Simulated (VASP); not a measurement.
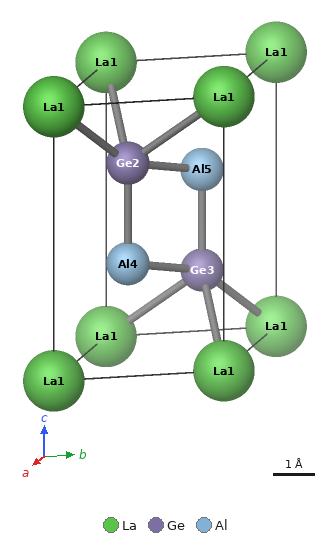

Fig. 1: The structure as given in the input (ball-and-stick view of the cell of the calculation, seen slightly off an axis; atoms are numbered from 1 in the order of the input).

Run report: LaAl₂Ge₂, density-of-states run (part 1 of 2)

LaAl₂Ge₂ (P-3m1, 5 atoms in the cell), computed with Kohn-Sham DFT of a periodic cell, r2SCAN with D4, VASP PAW PBE potentials, gw, no spin polarisation (VASP 6.6.1).

The structure derives from an entry of the Crystallography Open Database.

**OSZICAR**
```
N       E                     dE             d eps       ncg     rms          rms(c)
DAV:   1     0.397666752616E+03    0.39767E+03   -0.21042E+04  2172   0.518E+03
DAV:   2     0.264351485679E+02   -0.37123E+03   -0.35325E+03  2306   0.869E+02
DAV:   3    -0.650450121258E+02   -0.91480E+02   -0.89630E+02  2880   0.401E+02
DAV:   4    -0.783978961234E+02   -0.13353E+02   -0.13257E+02  3336   0.140E+02
DAV:   5    -0.802326064515E+02   -0.18347E+01   -0.18317E+01  3270   0.410E+01    0.251E+01
DAV:   6    -0.766937128156E+02    0.35389E+01   -0.42665E+00  3136   0.187E+01    0.101E+01
DAV:   7    -0.711344910964E+02    0.55592E+01   -0.24207E+00  2576   0.223E+01    0.182E+00
DAV:   8    -0.733203164375E+02   -0.21858E+01   -0.20317E+00  3080   0.174E+01    0.458E+00
DAV:   9    -0.732960273068E+02    0.24289E-01   -0.15318E-01  3156   0.306E+00    0.347E+00
DAV:  10    -0.733567371315E+02   -0.60710E-01   -0.11703E-01  2744   0.283E+00    0.224E+00
DAV:  11    -0.733418366112E+02    0.14901E-01   -0.21344E-02  3120   0.152E+00    0.108E+00
DAV:  12    -0.734217171120E+02   -0.79881E-01   -0.42207E-02  2360   0.163E+00    0.393E-01
DAV:  13    -0.734212190065E+02    0.49811E-03   -0.29988E-03  3244   0.671E-01    0.499E-01
DAV:  14    -0.734215754450E+02   -0.35644E-03   -0.17375E-04  2396   0.106E-01    0.472E-01
DAV:  15    -0.734398202866E+02   -0.18245E-01   -0.26334E-03  2620   0.452E-01    0.328E-01
DAV:  16    -0.734525619170E+02   -0.12742E-01   -0.29792E-03  2400   0.453E-01    0.400E-01
DAV:  17    -0.734663991640E+02   -0.13837E-01   -0.60242E-03  2628   0.611E-01    0.898E-01
DAV:  18    -0.734706753156E+02   -0.42762E-02   -0.30221E-03  2752   0.503E-01    0.129E+00
DAV:  19    -0.734715883410E+02   -0.91303E-03   -0.78396E-04  2840   0.215E-01    0.115E+00
DAV:  20    -0.734716739949E+02   -0.85654E-04   -0.13159E-04  2844   0.113E-01    0.994E-01
DAV:  21    -0.734714588093E+02    0.21519E-03   -0.55824E-05  2804   0.735E-02    0.793E-01
DAV:  22    -0.734714496751E+02    0.91342E-05   -0.18972E-04  2728   0.106E-01    0.522E-01
DAV:  23    -0.734714141316E+02    0.35544E-04   -0.67127E-05  2998   0.504E-02    0.448E-01
DAV:  24    -0.734713862962E+02    0.27835E-04   -0.41328E-05  2908   0.470E-02    0.456E-01
DAV:  25    -0.734713332085E+02    0.53088E-04   -0.12571E-04  3188   0.783E-02    0.545E-01
DAV:  26    -0.734712962671E+02    0.36941E-04   -0.36588E-05  2644   0.403E-02    0.587E-01
DAV:  27    -0.734712969743E+02   -0.70720E-06   -0.33886E-06  2492   0.236E-02
   1 F= -.74014017E+02 E0= -.74014017E+02  d E =0.000000E+00
```

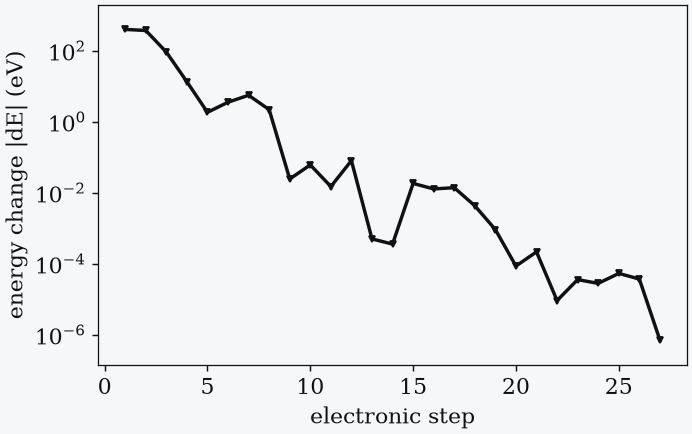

Fig. 2: Convergence of the self-consistent field: energy change |dE| against the electronic step. It takes 27 electronic steps.

**Parts of OUTCAR**
```
SYSTEM = LaAl2Ge2
   EDIFF = 1E-6
   ENCUT = 600
   ISIF = 2
   ISMEAR = -5
   IVDW = 13
   LASPH = .True.
   LORBIT = 11
   LREAL = .False.
   METAGGA = R2SCAN
   NELM = 100
   PREC = Accurate
   VDW_A1 = 0.51559235
   VDW_A2 = 5.77342911
   VDW_S6 = 1.0
   VDW_S8 = 0.6018749

 ion  position               nearest neighbor table
   1  0.000  0.000  0.000-   2 3.13   3 3.13   2 3.13   3 3.13   2 3.13   3 3.13
   2  0.667  0.333  0.728-   5 2.56   5 2.56   5 2.56   4 2.57   1 3.13   1 3.13   1 3.13
   3  0.333  0.667  0.272-   4 2.56   4 2.56   4 2.56   5 2.57   1 3.13   1 3.13   1 3.13
   4  0.667  0.333  0.361-   3 2.56   3 2.56   3 2.56   2 2.57
   5  0.333  0.667  0.639-   2 2.56   2 2.56   2 2.56   3 2.57

  LATTYP: Found a hexagonal cell.
 ALAT       =     4.2970000000
 C/A-ratio  =     1.6320688853

  Lattice vectors:

 A1 = (   4.2970000000,   0.0000000000,   0.0000000000)
 A2 = (  -2.1485000000,   3.7213111601,   0.0000000000)
 A3 = (   0.0000000000,   0.0000000000,   7.0130000000)

Analysis of symmetry for initial positions (statically):
=====================================================================
 Subroutine PRICEL returns:
 Original cell was already a primitive cell.

 Routine SETGRP: Setting up the symmetry group for a
 hexagonal supercell.

 Subroutine GETGRP returns: Found 12 space group operations
 (whereof 12 operations were pure point group operations)
 out of a pool of 24 trial point group operations.

The static configuration has the point symmetry D_3d.

Analysis of symmetry for dynamics (positions and initial velocities):
=====================================================================
 Subroutine PRICEL returns:
 Original cell was already a primitive cell.

 Routine SETGRP: Setting up the symmetry group for a
 hexagonal supercell.

 Subroutine GETGRP returns: Found 12 space group operations
 (whereof 12 operations were pure point group operations)
 out of a pool of 24 trial point group operations.

The dynamic configuration has the point symmetry D_3d.

 Subroutine INISYM returns: Found 12 space group operations
 (whereof 12 operations are pure point group operations),
 and found     1 'primitive' translations

----------------------------------------------------------------------------------------

                                     Primitive cell

  volume of cell :     112.1412

  direct lattice vectors                    reciprocal lattice vectors
     4.297000000  0.000000000  0.000000000     0.232720503  0.134361245  0.000000000
    -2.148500000  3.721311160  0.000000000     0.000000000  0.268722490  0.000000000
     0.000000000  0.000000000  7.013000000     0.000000000  0.000000000  0.142592329

  length of vectors
     4.297000000  4.297000000  7.013000000     0.268722490  0.268722490  0.142592329

  position of ions in fractional coordinates (direct lattice)
     0.000000000  0.000000000  0.000000000
     0.666666667  0.333333333  0.728080000
     0.333333333  0.666666667  0.271920000
     0.666666667  0.333333333  0.361300000
     0.333333333  0.666666667  0.638700000

  ion indices of the primitive-cell ions
   primitive index   ion index
                 1           1
                 2           2
                 3           3
                 4           4
                 5           5

----------------------------------------------------------------------------------------

 KPOINTS: k-points

Automatic generation of k-mesh.
 Grid dimensions read from file:
 generate k-points for:    7    7    4

 Generating k-lattice:

  Cartesian coordinates                     Fractional coordinates (reciprocal lattice)
     0.033245786  0.019194464  0.000000000     0.142857143  0.000000000  0.000000000
     0.000000000  0.038388927  0.000000000     0.000000000  0.142857143  0.000000000
     0.000000000  0.000000000  0.035648082     0.000000000  0.000000000  0.250000000

  Length of vectors
     0.038388927  0.038388927  0.035648082

  Shift w.r.t. Gamma in fractional coordinates (k-lattice)
     0.000000000  0.000000000  0.000000000

 TETIRR: Found    270 inequivalent tetrahedra from     1176

 Subroutine IBZKPT returns following result:
 ===========================================

 Found     28 irreducible k-points:

 Following reciprocal coordinates:
            Coordinates               Weight
  0.000000  0.000000  0.000000      1.000000
  0.142857  0.000000  0.000000      6.000000
  0.285714  0.000000  0.000000      6.000000
  0.428571 -0.000000  0.000000      6.000000
  0.142857  0.142857  0.000000      6.000000
  0.285714  0.142857  0.000000     12.000000
  0.428571  0.142857  0.000000      6.000000
  0.285714  0.285714  0.000000      6.000000
  0.000000  0.000000  0.250000      2.000000
  0.142857  0.000000  0.250000      6.000000
  0.000000  0.142857  0.250000      6.000000
  0.285714  0.000000  0.250000      6.000000
  0.000000  0.285714  0.250000      6.000000
  0.428571 -0.000000  0.250000      6.000000
  0.000000  0.428571  0.250000      6.000000
  0.142857  0.142857  0.250000     12.000000
  0.285714  0.142857  0.250000     12.000000
 -0.142857  0.428571  0.250000     12.000000
  0.428571  0.142857  0.250000     12.000000
  0.285714  0.285714  0.250000     12.000000
  0.000000  0.000000  0.500000      1.000000
  0.142857  0.000000  0.500000      6.000000
  0.285714  0.000000  0.500000      6.000000
  0.428571 -0.000000  0.500000      6.000000
 [... further k-points ...]
   k-points           NKPTS =     28   k-points in BZ     NKDIM =     28   number of bands    NBANDS=     30
   number of dos      NEDOS =   2001   number of ions     NIONS =      5
   total plane-waves  NPLWV =  72576
   dimension x,y,z NGX =    36 NGY =   36 NGZ =   56
   dimension x,y,z NGXF=    72 NGYF=   72 NGZF=  112
   ions per type =               1   2   2
   NGX,Y,Z   is equivalent  to a cutoff of  13.93, 13.93, 13.28 a.u.
   NGXF,Y,Z  is equivalent  to a cutoff of  27.86, 27.86, 26.55 a.u.
 SYSTEM =  LaAl2Ge2
   PREC   = accura    normal or accurate (medium, high low for compatibility)
   ISTART =      0    job   : 0-new  1-cont  2-samecut
   ICHARG =      2    charge: 1-file 2-atom 10-const
   ISPIN  =      1    spin polarized calculation?
   LNONCOLLINEAR =      F non collinear calculations
   LSORBIT =      F    spin-orbit coupling
   LASPH  =      T    aspherical Exc in radial PAW
   ENCUT  =  600.0 eV  44.10 Ry    6.64 a.u.   8.58  8.58 14.01*2*pi/ulx,y,z
   NELM   =    100;   NELMIN=  2; NELMDL= -5     # of ELM steps
   EDIFF  = 0.1E-05   stopping-criterion for ELM
   LREAL  =      F    real-space projection
   EDIFFG = 0.1E-04   stopping-criterion for IOM
   NSW    =      0    number of steps for IOM
   IBRION =     -1    ionic relax: 0-MD 1-quasi-New 2-CG
   NFREE  =      0    steps in history (QN), initial steepest desc. (CG)
   ISIF   =      2    stress and relaxation
   ISYM   =      2    0-nonsym 1-usesym 2-fastsym
   POTIM  = 0.5000    time-step for ionic-motion
   TEBEG  =    0.0;   TEEND  =   0.0 temperature during run
   PSTRESS=    0.0 pullay stress
   NELECT =      45.0000    total number of electrons
   NUPDOWN=      -1.0000    fix difference up-down
   EMIN   =  10.00;   EMAX   =-10.00  energy-range for DOS
   EFERMI =   0.00;   METHOD = LEGACY
   ISMEAR =    -5;   SIGMA  =   0.10  broadening in eV -4-tet -1-fermi 0-gaus
   EFERMI_NEDOS =   21; number of points for ismear=-14 and -15
   IALGO  =     38    algorithm
   IMIX   =      4    mixing-type and parameters
     AMIX     =   0.40;   BMIX     =  1.00
     AMIX_MAG =   1.60;   BMIX_MAG =  1.00
  volume/ion in A,a.u.               =      22.43       151.35
  Fermi-wavevector in a.u.,A,eV,Ry     =   1.207510  2.281862 19.838377  1.458080
  Thomas-Fermi vector in A             =   2.343145
   LORBIT       =     11    0 simple, 1 ext, 2 COOP (PROOUT), +10 PAW based schemes
   METAGGA = R2SCAN    functional components
   LHFCALC =     F    Hartree Fock is set to
   AEXX    =    0.0000 exact exchange contribution
   IVDW    =    13    specifies the selected vdW correction
   VDW_S6         =  1.00000000  s6, scaling of the dipole-dipole dispersion
   VDW_S8         =  0.60187490  s8, scaling of the dipole-quadrupole dispersion
   VDW_A1         =  0.51559235  a1, scaling of the critical radii
   VDW_A2         =  5.77342911  a2, offset of the critical radii
   VDW_S9         =  1.00000000  s9, scaling of the three-body dispersion
   VDW_RADIUS     = 31.75063494  two-body interaction cutoff (in Angstroms)
   VDW_CNRADIUS   = 15.87531747  CN, coordination number cutoff (in Angstroms)
   LEPSILON=     F    determine dielectric tensor
   LRPA    =     F    only Hartree local field effects (RPA)
 non-spin polarized calculation
 Fermi weights with tetrahedron method with Bloechl corrections
  energy-cutoff  :      600.00
  volume of cell :      112.14
 maximum number of plane-waves:      3791
 NGX is ok and might be reduce to    36
   NGX = 17   NGY = 17   NGZ = 29

 number of electron      45.0000033 magnetization

 Free energy of the ion-electron system (eV)
  ---------------------------------------------------
  ext. energy  EPLUGINS =         0.00000000
  ---------------------------------------------------
  free energy    TOTEN  =       -73.47129697 eV

  energy without entropy =      -73.47129697  energy(sigma->0) =      -73.47129697

 E-fermi :   6.3374     XC(G=0): -10.7845     alpha+bet :-12.6524

 val. band max:        6.3238974870   @ k =   0.2857   0.1429   0.5000
 cond. band min:       6.2994831346   @ k =   0.4286  -0.0000   0.5000
 fundamental gap:     -0.0244143525
 Fermi energy:         6.3374323894
```

The VASP run behind this (5 atoms in its input) took 9.6 min of wall time on one MPI rank of AMD EPYC 9R45 (Zen 5). Launch command: `mpirun -np 1 vasp_std > vasp.out`. The host was shared with other jobs, which can slow a run.
